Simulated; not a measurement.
Consider LaGa15P16 (cell with a defect).

```yaml
crystal:
  lattice:
    - [5.43845, -5.43845, 5.43845]
    - [-5.43845, 5.43845, 5.43845]
    - [-5.43845, -5.43845, -5.43845]
  atoms:
    - { symbol: La, position: [0.25000, 0.25000, 0.50000] }
    - { symbol: Ga, position: [0.50494, 0.25000, 0.24471] }
    - { symbol: Ga, position: [0.75000, 0.25000, 0.00000] }
    - { symbol: Ga, position: [0.99471, 0.50494, 0.50000] }
    - { symbol: Ga, position: [0.25000, 0.50494, 0.24471] }
    - { symbol: Ga, position: [0.99471, 0.25000, 0.75494] }
    - { symbol: Ga, position: [0.75000, 0.75000, 0.50000] }
    - { symbol: Ga, position: [0.50529, 0.50529, 0.01023] }
    - { symbol: Ga, position: [0.76023, 0.50529, 0.75529] }
    - { symbol: Ga, position: [0.99506, 0.73977, 0.24506] }
    - { symbol: Ga, position: [0.50494, 0.99471, 0.50000] }
    - { symbol: Ga, position: [0.25000, 0.75000, 0.00000] }
    - { symbol: Ga, position: [0.73977, 0.99506, 0.24506] }
    - { symbol: Ga, position: [0.50529, 0.76023, 0.75529] }
    - { symbol: Ga, position: [0.99506, 0.99506, 0.98977] }
    - { symbol: Ga, position: [0.25000, 0.99471, 0.75494] }
    - { symbol: P, position: [0.25000, 0.96045, 0.50000] }
    - { symbol: P, position: [0.49426, 0.99770, 0.24770] }
    - { symbol: P, position: [0.75344, 0.00574, 0.00344] }
    - { symbol: P, position: [0.96045, 0.25000, 0.50000] }
    - { symbol: P, position: [0.25000, 0.25000, 0.21045] }
    - { symbol: P, position: [0.99770, 0.99770, 0.74426] }
    - { symbol: P, position: [0.74656, 0.50230, 0.50000] }
    - { symbol: P, position: [0.50230, 0.25000, 0.99656] }
    - { symbol: P, position: [0.74656, 0.25000, 0.75230] }
    - { symbol: P, position: [0.99770, 0.49426, 0.24770] }
    - { symbol: P, position: [0.50230, 0.74656, 0.50000] }
    - { symbol: P, position: [0.25000, 0.50230, 0.99656] }
    - { symbol: P, position: [0.75344, 0.75344, 0.25574] }
    - { symbol: P, position: [0.53955, 0.53955, 0.78955] }
    - { symbol: P, position: [0.00574, 0.75344, 0.00344] }
    - { symbol: P, position: [0.25000, 0.74656, 0.75230] }
```

All numbers below come from DFT PBEsol, scalar-relativistic, plane waves, PAW.

> Predict the valence pseudo-density and electron localisation function between the atoms.

Ga–P (2.31 Å): ρ at the midpoint is about 0.55 e/Å³; the ELF peaks at about 0.90 in the valence shell of P, 0.8 Å from its nucleus, and is about 0.70 at the midpoint.
La–P (2.73 Å): the density is about 0.43 e/Å³ at the midpoint; the ELF peaks at about 0.90 in the valence shell of P, 0.8 Å from its nucleus, and drops to about 0.40 between the two atoms.
Ga–P (2.33 Å): ρ is about 0.54 e/Å³ halfway; the ELF peaks at about 0.90 in the valence shell of P, 0.7 Å from its nucleus, and is about 0.75 at the midpoint.

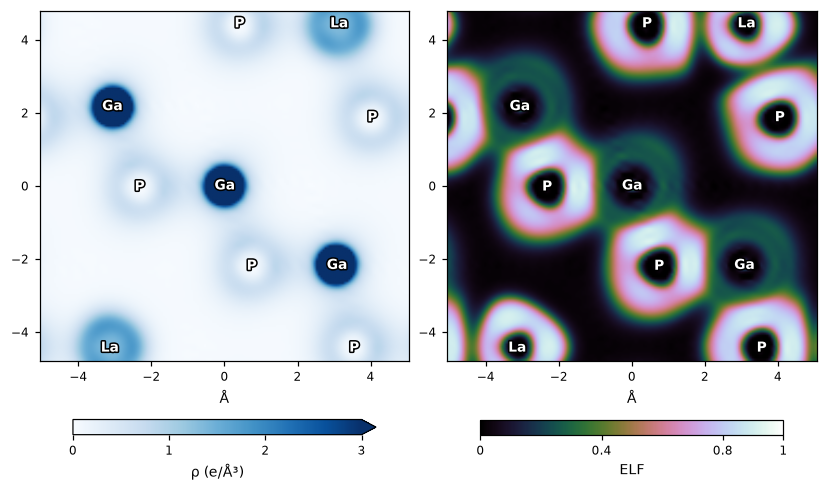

Computed valence pseudo-density and electron localisation function on the (001) plane of the calculation cell, in this order. 

Core electrons are frozen (PAW), and the valence fields are smoothed inside the atomic spheres.

The PBEsol relaxation behind this (32 atoms in its input) took 42 s on 8 threads of Arm Neoverse V1, with a peak memory of 1.5 GiB. The command was `dft run input.yaml --threads 8 --pin off --max-ram 16384MiB --backend cpu --events-out ev --progress --plain --runs-dir out`. The host was shared with other jobs. The program was a development build.
